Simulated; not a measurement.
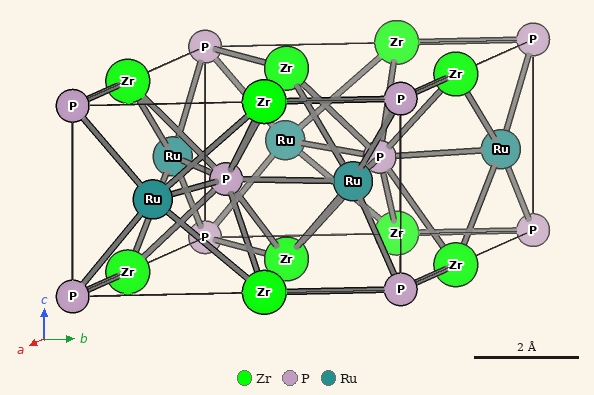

The crystal in a ball-and-stick representation, seen slightly off an axis. The conventional unit cell is outlined; an atom on or near a face, edge or corner is repeated at each equivalent position. Cell: a = 6.41 Å, b = 6.41 Å, c = 3.78 Å, α = 90.00°, β = 90.00°, γ = 120.00°.

Origin of the cell: a structure listed in the Materials Project. Earlier steps of the study, as a rule a relaxation of our own, may have changed the cell and positions, so they can lie some per cent off the listed ones. It was run through an electronic-structure code as a DFT input.

Q: What can be read from this drawing?

A: Chemical formula ZrPRu. Space group: P-62m (No. 189). Lattice: primitive hexagonal. It has 9 atoms to the cell (3 Zr, 3 P, 3 Ru).

Computational set-up: unnamed code, DFT PBEsol, scalar-relativistic, plane waves, PAW, E_cut = 420 eV, a 6×6×10 sampling of the Brillouin zone, Gaussian smearing of 0.1 eV, no spin polarisation.

Q: What does the calculation say: metal or gapped?

A: A metal: bands cross the Fermi level.

Q: Predict the Bader charges.

A: Zr +1.51 e; P -1.22 to -0.65 e; Ru -0.49 e.

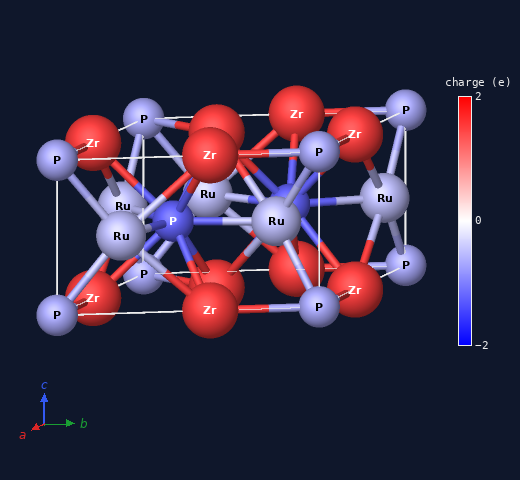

The atoms coloured by those charges. The run's cell of 9 atoms is drawn.

Q: Has the structure come to rest?

A: Yes. All forces vanish to within 0.01 eV/Å. The pressure is 0.0 GPa, close to zero.

Time and hardware: a run of the PBEsol single point behind this (9 atoms in its input) took 2.1 min of wall time on 2 threads of Arm Neoverse V2, with a peak memory of 0.96 GiB. The command was `dft run input.yaml --threads 2 --pin off --max-ram 5120MiB --backend cpu --events-out ev --progress --plain --runs-dir out`. The host was shared, and the program was a development build.
